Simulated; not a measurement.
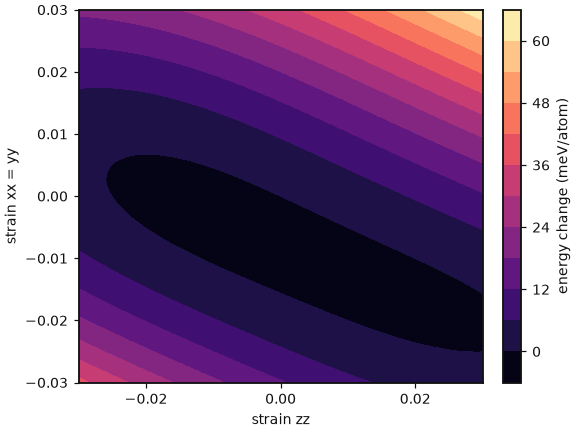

The figure shows the map of the energy change over strain zz and strain xx = yy.

Method: biaxial strain in the xy plane and strain along z of a crystal, fractional coordinates fixed, by plane-wave density functional theory with PAW datasets, free energies less that of the undisturbed cell, pressure positive in compression. Level: PBEsol, no spin polarisation.

Question: For which of these solids was it computed?
A. HfC, Fm-3m (No. 225), 12.6 Å³/atom
B. CsSnI₃, Pm-3m (No. 221), 47.8 Å³/atom
C. BePd, Pm-3m (No. 221), 11.1 Å³/atom

Answer: C, BePd: energy change from −1.50 meV/atom to 63.87 meV/atom. The others give: CsSnI₃, energy change from −2.52 meV/atom to 32.35 meV/atom; HfC, energy change from −5 meV/atom to 112 meV/atom.

For BePd, limits of the calculation: reference crystal is not relaxed.

For CsSnI₃, limits of the calculation: gap closes along the scan on a mesh chosen for the insulator; narrow smearing for a metal; reference crystal is not relaxed.

For HfC, limits of the calculation: reference crystal is not relaxed.

Timing: 75 of the runs behind this (PBEsol single point; inputs of 2 to 5 atoms) took 2 to 37 s of wall time each (median 9.6 s), on one thread of Arm Neoverse V1 or Arm Neoverse V2. The hosts were shared with other jobs. The program was a development build.
